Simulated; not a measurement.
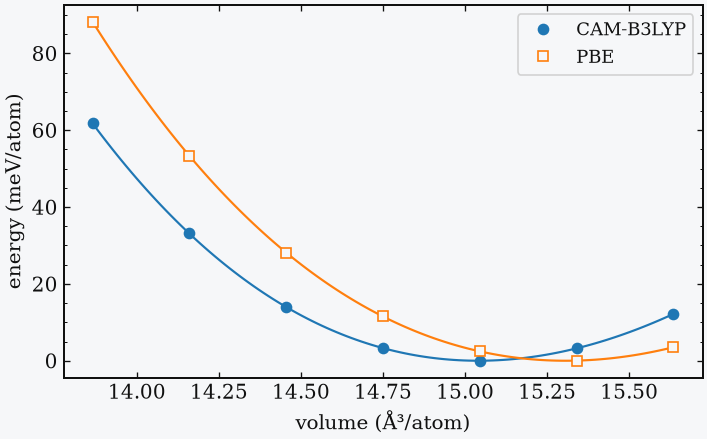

Plotted: energy against volume, with one curve for each functional, for Pd (space group Fm-3m).

Method: plane-wave DFT, no spin polarisation; energies at scaled volumes of the given cell, shape and fractions fixed, counted from the fit's minimum, third-order Birch-Murnaghan fit. All runs: no spin polarisation.

```json
{"setting": "occupations", "value": "Fermi–Dirac"}
{"setting": "smearing width", "value": "0.05 eV"}
```

Settings that differ: CAM-B3LYP: density cutoff 1680 eV, wave cutoff 420 eV, k mesh 6×6×6, potentials built-in PAW; PBE: density cutoff 4460 eV, wave cutoff 1120 eV, k mesh 12×12×12, potentials NC.

Order the curves by fitted equilibrium volume, smallest first.

CAM-B3LYP 15.040, PBE 15.307 Å³/atom.

Order the curves by fitted bulk modulus, smallest first.

PBE 168.1, CAM-B3LYP 180.5 GPa.

Keep in mind: coarse k mesh (CAM-B3LYP); the functional was run on potentials made for another functional (CAM-B3LYP).

The computed values:

CAM-B3LYP:
| volume (Å³/atom) | energy (meV/atom) |
| --- | --- |
| 13.865 | 61.80 |
| 14.160 | 33.16 |
| 14.455 | 13.95 |
| 14.750 | 3.29 |
| 15.045 | 0.03 |
| 15.340 | 3.21 |
| 15.635 | 12.17 |

PBE:
| volume (Å³/atom) | energy (meV/atom) |
| --- | --- |
| 13.865 | 88.25 |
| 14.160 | 53.35 |
| 14.455 | 28.16 |
| 14.750 | 11.53 |
| 15.045 | 2.44 |
| 15.340 | 0.03 |
| 15.635 | 3.52 |

Wall time of the runs: PBE single point (7 runs), 2.5 to 3.3 s each; CAM-B3LYP single point (7 runs), 6 to 9.6 s each; PBE equation of state, 22 s; CAM-B3LYP equation of state, 59 s. They ran on 2 threads of Arm Neoverse N1 or Arm Neoverse V2. This isn't a like-for-like benchmark. The hosts were shared, and the program was a development build.
